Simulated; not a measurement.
**Y₈O₈F₇: nudged elastic band (part 1 of 3)**

Y₈O₈F₇ (defect cell, 23 atoms in the cell), computed with DFT PBE, scalar-relativistic, plane waves, PAW, no spin polarisation.

The structure derives from a Materials Project entry. It belongs to a series of runs on one base structure; here: band between the two ends.

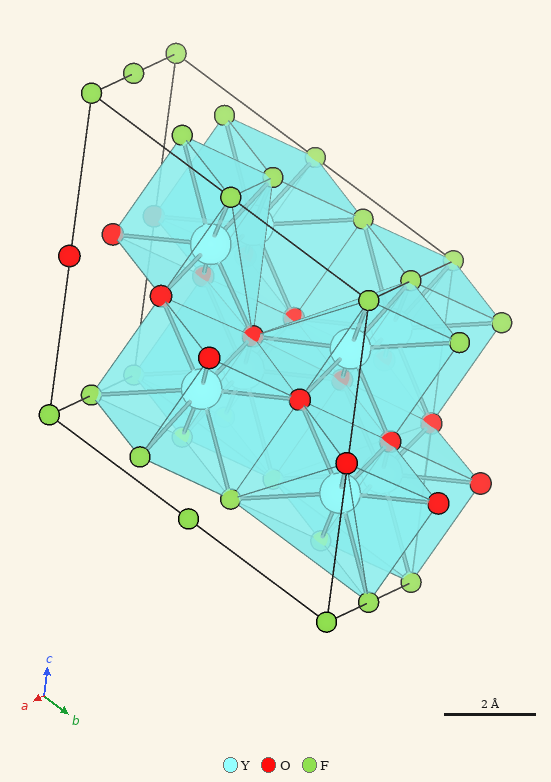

Fig. 1: The structure as given in the input (polyhedral view of the cell of the calculation, seen slightly off an axis; polyhedra are completed across the faces of the cell).

**Key numbers**

```json
{"quantity": "outcome", "value": "converged"}
{"quantity": "highest image above the start", "value": "0.782 eV"}
{"quantity": "highest image above the end", "value": "0.782 eV"}
{"quantity": "electrons treated", "value": "185"}
{"quantity": "hardware", "value": "4 threads of Arm Neoverse V2, 24 GiB of memory available, shared host"}
{"quantity": "wall time", "value": "24 min (CPU time 71 min)"}
{"quantity": "peak memory", "value": "4 GiB"}
```

**Notes**

The cell holds an odd number of electrons but the run has no spin polarisation. The order of the saddle point was not checked.

**Input file**
```yaml
crystal:
  lattice:
    - [0.0, 7.7195647407, 0.0]
    - [7.7195647407, 0.0, 0.0]
    - [-3.8597823704, -3.8597823704, -5.499724103]
  atoms:
    - { symbol: "Y", position: [0.6430957864, 0.89502939, 0.29005878] }
    - { symbol: "Y", position: [0.1469629935, 0.89502939, 0.29005878] }
    - { symbol: "Y", position: [0.6462728283, 0.3962747608, 0.2925495217] }
    - { symbol: "Y", position: [0.1462766933, 0.3962747608, 0.2925495217] }
    - { symbol: "Y", position: [0.1037252392, 0.8537271717, 0.7074504783] }
    - { symbol: "Y", position: [0.60497061, 0.8569042136, 0.70994122] }
    - { symbol: "Y", position: [0.1037252392, 0.3537233067, 0.7074504783] }
    - { symbol: "Y", position: [0.60497061, 0.3530370065, 0.70994122] }
    - { symbol: O, position: [0.7498283762, 0.7501716238, 0.5] }
    - { symbol: O, position: [0.2501716238, 0.7501716238, 0.5] }
    - { symbol: O, position: [0.7498283762, 0.2498283762, 0.5] }
    - { symbol: O, position: [0.2501716238, 0.2498283762, 0.5] }
    - { symbol: O, position: [-0.0044120472, -0.0044120472, 0.4911759056] }
    - { symbol: O, position: [0.5, 0.0, 0.5] }
    - { symbol: O, position: [0.0, 0.5, 0.5] }
    - { symbol: O, position: [0.5044120472, 0.5044120472, 0.5088240944] }
    - { symbol: F, position: [0.2498757239, 0.7498757239, -0.0002485522] }
    - { symbol: F, position: [0.7501242761, 0.2501242761, 0.0002485522] }
    - { symbol: F, position: [0.25, 0.25, 0.0] }
    - { symbol: F, position: [-0.0010788953, -0.0010788953, 0.0] }
    - { symbol: F, position: [0.5010788953, -0.0010788953, 0.0] }
    - { symbol: F, position: [-0.0010788953, 0.5010788953, 0.0] }
    - { symbol: F, position: [0.5010788953, 0.5010788953, 0.0] }
basis:
  ecutwfc: 420
kpoints:
  mp_grid: { grid: [4, 4, 4] }
hamiltonian:
  xc: pbe
scf:
  occupations: { method: gaussian, width: 0.05 }
output:
  forces: true
neb:
  images: 3
  f_tol: 0.05
  max_iterations: 60
  order_check: false
  final_atoms:
    - { symbol: "Y", position: [0.6462755385, 0.8962723552, 0.292551077] }
    - { symbol: "Y", position: [0.1450286843, 0.8930942621, 0.2900573686] }
    - { symbol: "Y", position: [0.6462755385, 0.3962787218, 0.292551077] }
    - { symbol: "Y", position: [0.1450286843, 0.3969631065, 0.2900573686] }
    - { symbol: "Y", position: [0.1069057379, 0.8549713157, 0.7099426314] }
    - { symbol: "Y", position: [0.6030368935, 0.8549713157, 0.7099426314] }
    - { symbol: "Y", position: [0.1037276448, 0.3537244615, 0.707448923] }
    - { symbol: "Y", position: [0.6037212782, 0.3537244615, 0.707448923] }
    - { symbol: O, position: [0.7544120746, 0.7544120746, 0.5088241492] }
    - { symbol: O, position: [0.25, 0.75, 0.5] }
    - { symbol: O, position: [0.75, 0.25, 0.5] }
    - { symbol: O, position: [0.2455879254, 0.2455879254, 0.4911758508] }
    - { symbol: O, position: [0.0001714814, -0.0001714814, 0.5] }
    - { symbol: O, position: [0.4998285186, -0.0001714814, 0.5] }
    - { symbol: O, position: [0.0001714814, 0.5001714814, 0.5] }
    - { symbol: O, position: [0.4998285186, 0.5001714814, 0.5] }
    - { symbol: F, position: [0.248921015, 0.751078985, 0.0] }
    - { symbol: F, position: [0.751078985, 0.248921015, 0.0] }
    - { symbol: F, position: [0.248921015, 0.248921015, 0.0] }
    - { symbol: F, position: [-0.248921015, -0.248921015, 0.0] }
    - { symbol: F, position: [0.5001251832, 0.0001251832, 0.0002503665] }
    - { symbol: F, position: [-0.0001251832, 0.4998748168, -0.0002503665] }
    - { symbol: F, position: [0.5, 0.5, 0.0] }
```

Launched with:
```bash
dft run input.yaml --threads 4 --pin off --max-ram 9216MiB --backend cpu --events-out ev --progress --plain --runs-dir out
```

**What the program printed**
```
Warning: neb: disabling space-group detection — the band's intermediate images generally break the endpoint symmetry, so no spatial operation reduces the k-mesh or symmetrises the density, except that a semilocal band can use its path's symmetry ahead of convergence; time reversal is kept, so that k and −k are solved as one point where they differ and the mesh holds both, and exact exchange and, on two spinor components, a DFT+U term hold to it where the run has them: on two components no moment then forms, and a state that bears one, which a typed moment (crystal.atoms[].spin; refused beside efield: under a hybrid functional) reaches, can lie lower, under hf by electronvolts; crystal.symmetry.detect: false (a key that needs symmetry detection or time reversal refuses this as the deck is read) with time_reversal: false beside it drops time reversal too
Engine: dft, aarch64-unknown-linux-gnu
Pseudopotentials: kind: paw
Pseudopotential: Y, paw, valence charge 11, recommended cutoff 420 eV (normal), Y.paw
Pseudopotential: O, paw, valence charge 6, recommended cutoff 420 eV (normal), O.paw
Pseudopotential: F, paw, valence charge 7, recommended cutoff 420 eV (normal), F.paw
Functional definition: PBE
  parameter kappa = 0.804
  parameter beta = 0.06672455060314922
  exchange = pbe_x(kappa = kappa, mu = beta*pi^2/3)
  correlation = pbe_c(beta = beta)
parallel-image band execution: 3 concurrent image workers
NEB image 0
Crystal: 23 atoms, lattice volume = 327.738 Å³
Basis set: ecut = 420 eV, 6391 PW (Γ), exchange–correlation on 108×108×108 points (8 copies of the dense FFT grid, shifted against one another)
Bands: 116, of which v1, the nominal top of the filled ones, is band 93 counted from 1 (92 counted from 0)
Symmetry: 1 space group operations
k-points: 36 of 64 (time reversal used)
Non-local potential: Y, projectors of the file, l = 0: 3, l = 1: 2, l = 2: 2, l = 3: 1
Non-local potential: O, projectors of the file, l = 0: 2, l = 1: 2, l = 2: 1
Non-local potential: F, projectors of the file, l = 0: 2, l = 1: 2, l = 2: 1
PAW form: soft (Blöchl's): semilocal exchange-correlation on the pseudo side does not see the compensation charge
PAW one-centre angular grid: Y, 590 points (default); XC on 64 Gauss nodes
PAW one-centre angular grid: O, 110 points (default); XC on 64 Gauss nodes
PAW one-centre angular grid: F, 110 points (default); XC on 64 Gauss nodes
Initial density: superposition of atomic densities (neutral atoms: chi_scale 0, normalization atom), corrected by the library's trained network
Initial wavefunctions: pseudopotential atomic-orbital guess
Functional: x = pbe(κ = 0.804, μ = 0.2195149727645171), c = pbe(β = 0.06672455060314922)
SCF iter   1: F=—  HF=-41034.419514 eV  |F-HF|=—  |Δ(HF+E_count)|=         —  Δρ=5.69e-3  dr2=3.73e-1  ethr=1.77e-3  ⟨swp⟩=5.1  Hψ=15916  notcnv=0  defer=29
preconditioner: auto → LDOS  [metal: Δε(μ)=0.008 eV  Ē_g=16.661 eV  σ=0.050 eV  W_gap=0.09  n_scr=64 (ndim 8)  ℏωp=26.7 eV  f_vac=0.060  D(μ)=8.31/eV (n_scr^D=58)  β→1.0]
SCF iter   2: F=—  HF=-41034.376358 eV  |F-HF|=—  |Δ(HF+E_count)|=   4.32e-2  Δρ=8.72e-3  dr2=3.33e-1  ethr=2.02e-4  ⟨swp⟩=3.0  Hψ=7159  notcnv=0  defer=601
SCF iter   3: F=—  HF=-41034.332499 eV  |F-HF|=—  |Δ(HF+E_count)|=   4.39e-2  Δρ=4.88e-3  dr2=1.62e-1  ethr=1.80e-4  ⟨swp⟩=2.0  Hψ=5721  notcnv=0  defer=601
SCF iter   4: F=—  HF=-41034.320113 eV  |F-HF|=—  |Δ(HF+E_count)|=   1.24e-2  Δρ=2.81e-3  dr2=7.74e-2  ethr=8.73e-5  ⟨swp⟩=2.0  Hψ=4773  notcnv=0  defer=603
SCF iter   5: F=—  HF=-41034.308703 eV  |F-HF|=—  |Δ(HF+E_count)|=   1.14e-2  Δρ=2.38e-3  dr2=2.18e-2  ethr=4.18e-5  ⟨swp⟩=2.0  Hψ=6361  notcnv=0  defer=597
SCF iter   6: F=—  HF=-41034.310434 eV  |F-HF|=—  |Δ(HF+E_count)|=   1.73e-3  Δρ=1.19e-3  dr2=3.87e-3  ethr=1.18e-5  ⟨swp⟩=2.0  Hψ=5583  notcnv=0  defer=597
SCF iter   7: F=—  HF=-41034.315213 eV  |F-HF|=—  |Δ(HF+E_count)|=   4.78e-3  Δρ=6.95e-4  dr2=1.31e-3  ethr=2.09e-6  ⟨swp⟩=2.0  Hψ=5506  notcnv=0  defer=597
SCF iter   8: F=—  HF=-41034.316726 eV  |F-HF|=—  |Δ(HF+E_count)|=   1.51e-3  Δρ=3.70e-4  dr2=3.50e-4  ethr=7.07e-7  ⟨swp⟩=2.0  Hψ=5496  notcnv=0  defer=597
SCF iter   9: F=—  HF=-41034.316895 eV  |F-HF|=—  |Δ(HF+E_count)|=   1.70e-4  Δρ=1.53e-4  dr2=5.41e-5  ethr=1.89e-7  ⟨swp⟩=2.0  Hψ=6598  notcnv=0  defer=597
SCF iter  10: F=—  HF=-41034.316722 eV  |F-HF|=—  |Δ(HF+E_count)|=   1.73e-4  Δρ=6.20e-5  dr2=7.95e-6  ethr=2.92e-8  ⟨swp⟩=2.0  Hψ=7152  notcnv=0  defer=597
SCF iter  11: F=—  HF=-41034.316734 eV  |F-HF|=—  |Δ(HF+E_count)|=   1.14e-5  Δρ=2.16e-5  dr2=1.22e-6  ethr=4.30e-9  ⟨swp⟩=2.0  Hψ=6596  notcnv=0  defer=597
SCF iter  12: F=—  HF=-41034.316735 eV  |F-HF|=—  |Δ(HF+E_count)|=   1.08e-6  Δρ=1.20e-5  dr2=4.18e-7  ethr=6.61e-10  ⟨swp⟩=2.0  Hψ=6123  notcnv=0  defer=597
SCF iter  13: F=—  HF=-41034.316735 eV  |F-HF|=—  |Δ(HF+E_count)|=   1.95e-7  Δρ=8.17e-6  dr2=1.85e-7  ethr=2.26e-10  ⟨swp⟩=2.0  Hψ=5511  notcnv=0  defer=597
SCF iter  14: F=-41034.316735 eV  HF=-41034.316735 eV  |F-HF|=4.13e-8  |Δ(HF+E_count)|=   8.94e-8  Δρ=4.07e-6  dr2=4.69e-8  ethr=5.41e-11  ⟨swp⟩=4.0  Hψ=10938  notcnv=0
SCF 1 converged in 14 iterations: F = -41034.316735 eV  dr2 = 4.69e-8
  greatest PAW one-centre occupation: 0.993 electrons in one spin orbital (limit 2), on the Y atom at site 5 (counted from 0), in its partial waves of l = 0
NSCF: frozen V_eff on 36 k-points
NEB image 4
SCF iter   1: F=—  HF=-41034.419657 eV  |F-HF|=—  |Δ(HF+E_count)|=         —  Δρ=5.69e-3  dr2=3.74e-1  ethr=1.77e-3  ⟨swp⟩=5.2  Hψ=15887  notcnv=0  defer=28
preconditioner: auto → LDOS  [metal: Δε(μ)=0.008 eV  Ē_g=16.661 eV  σ=0.050 eV  W_gap=0.09  n_scr=64 (ndim 8)  ℏωp=26.7 eV  f_vac=0.058  D(μ)=8.31/eV (n_scr^D=58)  β→1.0]
SCF iter   2: F=—  HF=-41034.368040 eV  |F-HF|=—  |Δ(HF+E_count)|=   5.16e-2  Δρ=8.65e-3  dr2=3.27e-1  ethr=2.02e-4  ⟨swp⟩=3.0  Hψ=7158  notcnv=0  defer=601
SCF iter   3: F=—  HF=-41034.322630 eV  |F-HF|=—  |Δ(HF+E_count)|=   4.54e-2  Δρ=4.80e-3  dr2=1.57e-1  ethr=1.77e-4  ⟨swp⟩=2.0  Hψ=5718  notcnv=0  defer=601
SCF iter   4: F=—  HF=-41034.313783 eV  |F-HF|=—  |Δ(HF+E_count)|=   8.85e-3  Δρ=2.91e-3  dr2=7.92e-2  ethr=8.51e-5  ⟨swp⟩=2.0  Hψ=4748  notcnv=0  defer=603
SCF iter   5: F=—  HF=-41034.303280 eV  |F-HF|=—  |Δ(HF+E_count)|=   1.05e-2  Δρ=2.54e-3  dr2=2.46e-2  ethr=4.28e-5  ⟨swp⟩=2.0  Hψ=6271  notcnv=0  defer=603
SCF iter   6: F=—  HF=-41034.305863 eV  |F-HF|=—  |Δ(HF+E_count)|=   2.58e-3  Δρ=1.43e-3  dr2=5.73e-3  ethr=1.33e-5  ⟨swp⟩=2.0  Hψ=6021  notcnv=0  defer=595
SCF iter   7: F=—  HF=-41034.313368 eV  |F-HF|=—  |Δ(HF+E_count)|=   7.51e-3  Δρ=8.97e-4  dr2=2.14e-3  ethr=3.10e-6  ⟨swp⟩=2.0  Hψ=5500  notcnv=0  defer=595
SCF iter   8: F=—  HF=-41034.316191 eV  |F-HF|=—  |Δ(HF+E_count)|=   2.82e-3  Δρ=5.40e-4  dr2=6.42e-4  ethr=1.16e-6  ⟨swp⟩=2.0  Hψ=5500  notcnv=0  defer=595
SCF iter   9: F=—  HF=-41034.316711 eV  |F-HF|=—  |Δ(HF+E_count)|=   5.20e-4  Δρ=2.53e-4  dr2=1.14e-4  ethr=3.47e-7  ⟨swp⟩=2.0  Hψ=6592  notcnv=0  defer=595
SCF iter  10: F=—  HF=-41034.316863 eV  |F-HF|=—  |Δ(HF+E_count)|=   1.52e-4  Δρ=1.20e-4  dr2=2.34e-5  ethr=6.17e-8  ⟨swp⟩=2.0  Hψ=6602  notcnv=0  defer=595
SCF iter  11: F=—  HF=-41034.316725 eV  |F-HF|=—  |Δ(HF+E_count)|=   1.37e-4  Δρ=5.00e-5  dr2=4.55e-6  ethr=1.27e-8  ⟨swp⟩=2.0  Hψ=6889  notcnv=0  defer=595
SCF iter  12: F=—  HF=-41034.316734 eV  |F-HF|=—  |Δ(HF+E_count)|=   8.41e-6  Δρ=2.73e-5  dr2=1.63e-6  ethr=2.46e-9  ⟨swp⟩=2.0  Hψ=5553  notcnv=0  defer=595
SCF iter  13: F=—  HF=-41034.316735 eV  |F-HF|=—  |Δ(HF+E_count)|=   1.24e-6  Δρ=1.65e-5  dr2=6.25e-7  ethr=8.80e-10  ⟨swp⟩=2.0  Hψ=5516  notcnv=0  defer=595
SCF iter  14: F=-41034.316736 eV  HF=-41034.316735 eV  |F-HF|=2.25e-7  |Δ(HF+E_count)|=   4.50e-7  Δρ=6.87e-6  dr2=9.18e-8  ethr=5.41e-11  ⟨swp⟩=2.4  Hψ=13170  notcnv=0
SCF 2 converged in 14 iterations: F = -41034.316736 eV  dr2 = 9.18e-8
[... from here on the iterations of each SCF are left out, up to the last one ...]
NSCF: frozen V_eff on 36 k-points
NEB end point (image 0): max|allowed force component| = 1.471e-2 eV/Å (the criterion of neb.relax_end_points is 1.000e-2)
NEB end point (image 4): max|allowed force component| = 1.465e-2 eV/Å (the criterion of neb.relax_end_points is 1.000e-2)
NEB image 1
preconditioner: auto → LDOS  [metal: Δε(μ)=0.002 eV  Ē_g=16.675 eV  σ=0.050 eV  W_gap=0.02  n_scr=64 (ndim 8)  ℏωp=26.7 eV  f_vac=0.061  D(μ)=9.07/eV (n_scr^D=58)  β→1.0]
SCF 3 converged in 20 iterations: F = -41033.902464 eV  dr2 = 6.53e-8
NEB image 2
preconditioner: auto → LDOS  [metal: Δε(μ)=0.009 eV  Ē_g=16.509 eV  σ=0.050 eV  W_gap=0.10  n_scr=64 (ndim 8)  ℏωp=26.5 eV  f_vac=0.067  D(μ)=11.56/eV (n_scr^D=88)  β→1.0]
SCF 4 converged in 17 iterations: F = -41033.391578 eV  dr2 = 7.75e-8
NEB image 3
preconditioner: auto → LDOS  [metal: Δε(μ)=0.002 eV  Ē_g=16.675 eV  σ=0.050 eV  W_gap=0.02  n_scr=64 (ndim 8)  ℏωp=26.7 eV  f_vac=0.060  D(μ)=9.07/eV (n_scr^D=58)  β→1.0]
SCF 5 converged in 21 iterations: F = -41033.902462 eV  dr2 = 4.55e-8
NEB iter   1: max|band force component| = 1.136e0 eV/Å  barrier→ = 0.9252 eV  barrier← = 0.9252 eV  Δτ_max = 0.1287 Å  (86 SCF iters)
```
